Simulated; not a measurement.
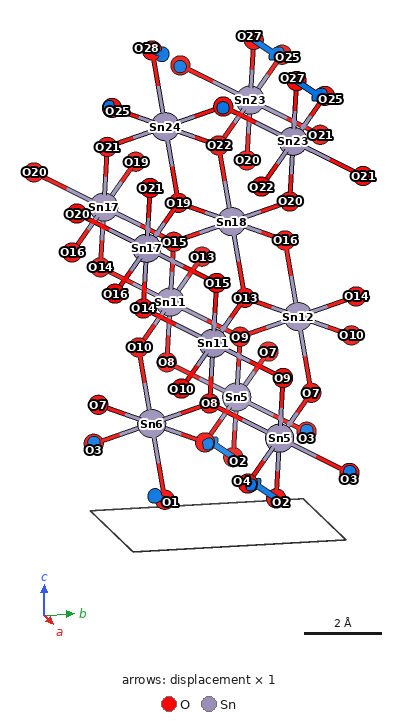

A (1 0 1) slab of SnO2 as cut from the relaxed bulk. The blue arrows show how the atoms are displaced, at true length. The picture is a ball-and-stick view of the cell of the calculation, outlined in the plane, without the vacuum, seen slightly off an axis.

Computed with DFT PBEsol, scalar-relativistic, plane waves, PAW. (plane-wave cutoff 420 eV; occupations gaussian; no spin polarisation) The k-mesh is chosen for each cell (6×6×8, 6×5×1). Smearing widths differ between the runs.

**Describe the change and its computed effect.**

The atoms of the slab are relaxed at the bulk's in-plane cell. The slab isn't stoichiometric; relaxing it gains 2.472 J/m². The top spacing, between the O2 and O2 planes, goes from 1.03 to 0.63 Å (−39.1 %), the bottom one (O2 to O2) from 1.03 to 0.63 Å (−39.1 %). The lattice vectors keep their values. The largest moves relative to the structure's centre, 1.10 Å, are those of O atoms. Largest moves by element: O 1.10 Å, Sn 0.18 Å. Near-neighbour distances before and after: O–O 2.925 → 1.434 Å, O–Sn 2.069 → 2.032 to 2.417 Å.

Wall-clock times, where recorded: PBEsol single point (2 runs, 6 to 28 atoms), 6 to 68 s each; PBEsol relaxation (28 atoms), 15 min. They ran on 4 threads of Intel Xeon Platinum 8259CL (Skylake/Cascade Lake). The times give a sense of scale, and aren't a controlled comparison. The hosts were shared, and the program was a development build.
